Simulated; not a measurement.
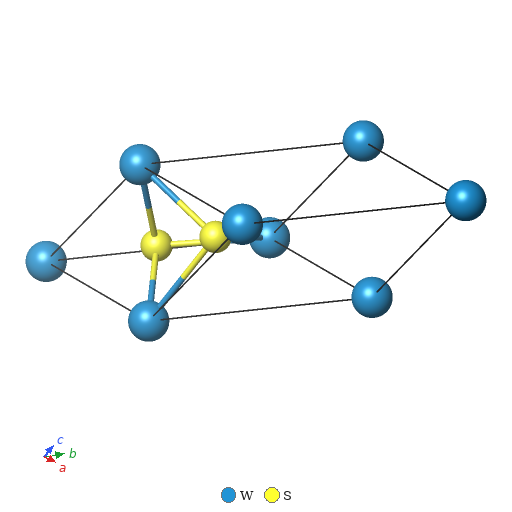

System: substitution (removed W, added S) in WS₂. The picture shows the cell.

The given structure:
```
CELL_PARAMETERS angstrom
1.59390 0.92020 7.47440
-1.59390 0.92020 7.47440
0.00000 -1.84040 7.47440
ATOMIC_POSITIONS crystal
W 0.00070 0.00070 0.00070
S 0.40410 0.40410 0.40410
S 0.26390 0.26390 0.26390
```

Method: charge states of a point defect in a periodic supercell, each relaxed, energies over the elements' standard states with the Fermi level at the host's valence band top, point-charge and potential alignment terms added, no band filling term, levels over that top; plane waves with PAW datasets; energies extrapolated to zero smearing. Level: PBE, allowed.

host atoms in supercell 39; wave cutoff 420 eV; k mesh 2×2×2; occupations Gaussian; smearing width 0.01 eV; k shift (0.5, 0.5, 0.5) (mesh steps); start displacement 0.05 Å; defect kind substitution; removed element W; added element S; defect place (0.0007, 0.0007, 0.0007) (fraction of the host cell vector); host gap 1.635 eV; static dielectric xx yy zz (11.59, 11.59, 3.21).

What does the calculation give for the formation energy of each charge state against the Fermi level?

The stable charge changes at 1.02 eV (0/−1) above the valence band top. Of the charges run, the lowest is 0 at the valence band top, 0 at mid-gap and −1 at the conduction band bottom, 1.64 eV higher. With the Fermi level at mid-gap the formation energy is 6.0 eV against the elements' standard states.

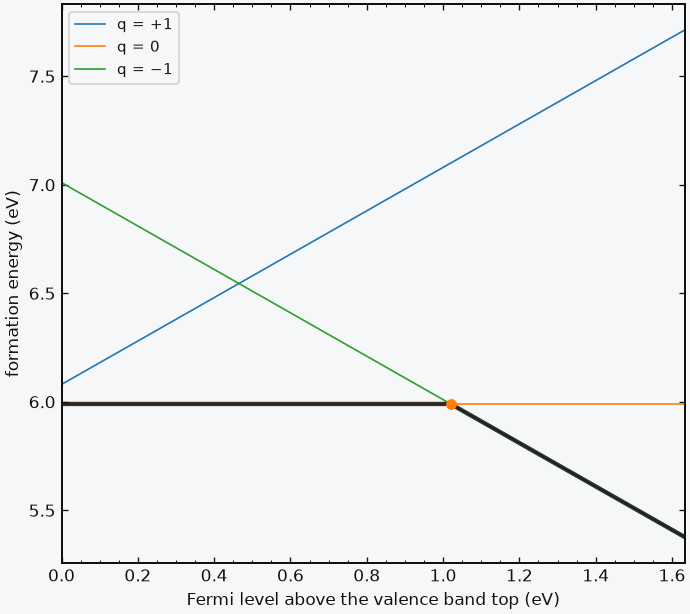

The thick line follows the lowest charge state; the axis spans the host's computed gap.

Limits of the calculation: a crossing between the sampled k points may be missed; bands overlap; charged cell in a neutralising background; coarse k mesh; fractional moment from partly filled bands; narrow smearing for a metal; random start near the defect, other minima possible; small supercell; starting moments lost.

Wall-clock times with 39 atoms in the input: PBE single point, 8.5 s; PBE relaxation (3 runs), 2.8 to 3.1 min each. They ran on 4 threads of Intel Xeon 6975P-C (Granite Rapids). Launch command: `dft run input.yaml --threads 4 --pin off --max-ram 10240MiB --backend cpu --events-out ev --progress --plain --runs-dir out`. This isn't a like-for-like benchmark. The machines were shared, so the times are rough. The program was a development build.
